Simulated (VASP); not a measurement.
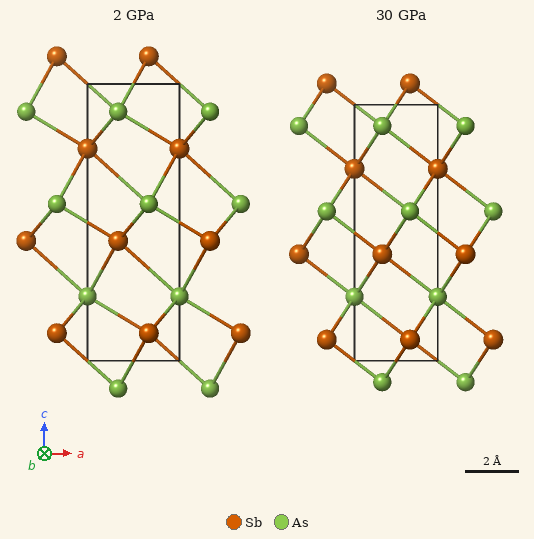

A crystal of SbAs (set up in R3m), relaxed (cell and atoms) at several target pressures. The picture shows the first and the last member. A ball-and-stick model of the conventional cell (3 times the calculation's cell), seen along the b axis. Lengths and directions refer to the drawn axes.

Computed with VASP 6.6.1: PBE, VASP PAW PBE potentials, recommended. Settings: plane-wave cutoff 600 eV; k-point mesh 8 × 8 × 8; occupations fermi-dirac; smearing width 0.05 eV; no spin polarisation.

| pressure (GPa) | volume (Å³/atom) | a (Å) | c (Å) |
| --- | --- | --- | --- |
| 2 | 25.476 | 4.075 | 10.630 |
| 5 | 24.205 | 4.031 | 10.318 |
| 10 | ? | ? | ? |
| 20 | 20.622 | 3.809 | 9.846 |
| 30 | 19.339 | 3.691 | 9.835 |

**One row is withheld. What does the calculation give there?**

A parabola through three neighbouring rows (2, 5, 20) gives, with Lagrange weights, (−0.9259)(25.476) + (1.7778)(24.205) + (0.1481)(20.622) = 22.498 Å³/atom. The calculation gives 22.694 Å³/atom (a = 3.967 Å, c = 9.992 Å). The estimate is 0.196 Å³/atom too low. From the first member to the last: As–Sb 3.171 → 2.684 Å, As–Sb 2.746 → 2.693 Å.

The whole series:

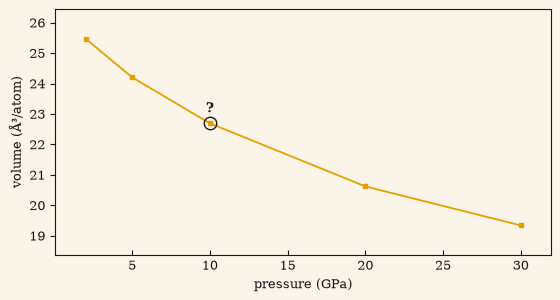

Time and hardware: 5 timed runs behind this (PBE cell relaxation; inputs of 2 atoms) took 1.7 to 3.2 min of wall time each (median 2.6 min), on one MPI rank of Intel Xeon 6975P-C (Granite Rapids). Launch command: `mpirun -np 1 vasp_std > vasp.out`. The hosts were shared with other jobs, which can slow a run.
